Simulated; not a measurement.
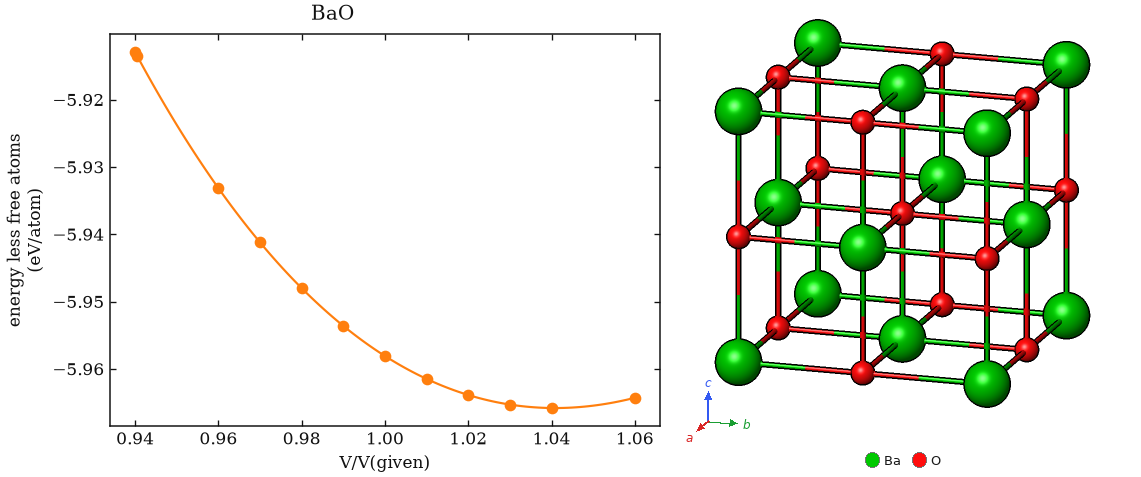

Caption: Energy less free atoms against V/V(given) for BaO, space group Fm-3m (No. 225). The conventional cell is drawn beside the plot.

V(given) is 20.80 Å³/atom.

A third-order Birch–Murnaghan fit gives V0 = 21.65 Å³/atom, B0 = 68.9 GPa and B′ = 4.6. The energy less free atoms is −5.9130 eV/atom at V/V(given) 0.9400 and −5.9643 eV/atom at 1.0600; the lowest computed point is at V/V(given) 1.0400 (−5.9658 eV/atom), in a single well.

How it was computed, with an electronic-structure code: periodic Kohn-Sham DFT of a crystal at fixed atoms, scaled to the stated factor times the given cell, energy less spherical unpolarised free atoms. Level: PBE.

```json
{"setting": "method", "value": "all-electron LAPW"}
{"setting": "relativity", "value": "scalar"}
{"setting": "k mesh", "value": "8×8×8"}
{"setting": "occupations", "value": "Fermi–Dirac"}
{"setting": "smearing width", "value": "0.02 eV"}
{"setting": "basis error target", "value": "0.5 (meV/atom)"}
{"setting": "nucleus", "value": "Gaussian"}
```

Cell as given: a = 3.889 Å, b = 3.889 Å, c = 3.889 Å, α = 60.00°, β = 60.00°, γ = 60.00°; 2 atoms.

Note: no spin-orbit coupling on heavy atoms.

Input of one of the runs behind the figure:
```
crystal:
  lattice:
    - [0.0, 2.75, 2.75]
    - [2.75, 0.0, 2.75]
    - [2.75, 2.75, 0.0]
  atoms:
    - { symbol: Ba, position: [0.0, 0.0, 0.0] }
    - { symbol: O, position: [0.5, 0.5, 0.5] }
kpoints:
  mp_grid: { grid: [8, 8, 8] }
  band_path:
    path:
      - [0.0, 0.0, 0.0]
      - [0.5, 0.0, 0.5]
      - [0.625, 0.25, 0.625]
      - [0.375, 0.375, 0.75]
      - [0.0, 0.0, 0.0]
      - [0.5, 0.5, 0.5]
      - [0.5, 0.25, 0.75]
      - [0.5, 0.0, 0.5]
    npoints: 14
scf:
  occupations: { method: fermi_dirac, width: 0.02 }
hamiltonian:
  xc: pbe
  pseudopotentials: { kind: all_electron, lapw: { basis_error: 0.0005 } }
output:
  forces: true
  stress: true
  eigenvalues: true
  populations: true
  dos: { projected: true, de: 0.2, e_range: [-14, 8] }
```

Command:
```bash
dft run input.yaml --threads 1 --pin off --max-ram 3072MiB --backend cpu --events-out ev --progress --plain --runs-dir out
```

Run times: 12 timed runs behind this (inputs of 2 atoms) took 8.7 to 20 s of wall time each (median 10 s), on one thread of Intel Xeon Platinum 8375C (Ice Lake) or Intel Xeon Platinum 8488C (Sapphire Rapids). The hosts were shared with other jobs. The program was a development build.
